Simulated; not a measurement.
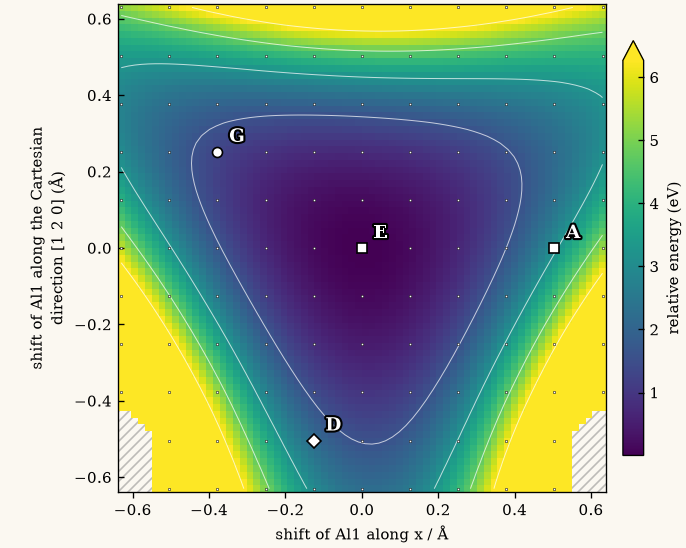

AlN (P6_3/mmc, No. 194; 8 atoms in the cell). 
- One atom moved over a plane, all else fixed (x along [1 0 0], y along [1 2 0], z along [0 0 1] of the conventional cell).
- First axis: shift of Al1 along x. Second axis: shift of Al1 along the Cartesian direction [1 2 0].
- Nothing is relaxed (all other atoms fixed).
- The grid has 11 × 11 points. At 4 points there is no value (left out of the scan, as a rule where atoms come close).
- Points are written as (first, second).
- Energies: eV per cell, counted from the lowest grid point.
- The calculation used DFT PBE, scalar-relativistic, plane waves, PAW. Settings: cutoff 420 eV, k-mesh 8×6×4 in the order of the run's cell vectors, gaussian smearing 0.05 eV, no spin polarisation.

Drawn: a smooth colour map with a few white contour lines, dots at the grid points, one colour for all values above the top of the scale, hatched blanks where no value was computed, lettered points. Between grid points the surface is interpolated.

**What kind of point is each of A, D, E: minimum, saddle, maximum or slope?**

A: on a slope; D: on a slope; E: minimum. (In these two coordinates alone; a stationary point may lie a little off the grid point.)

**Which space group has the cell at each letter?**

A: Pm; D: Pm; E: P6_3/mmc; G: Pm.

PAW datasets: the set soft_1.

Cost: the run behind this (8 atoms in its input) needed 24 min of wall time on 2 threads of Arm Neoverse N1. Command: `dft run input.yaml --threads 2 --pin off --max-ram 4096MiB --backend cpu --events-out ev --progress --plain --runs-dir out`. The host was shared with other jobs. The program was a development build.
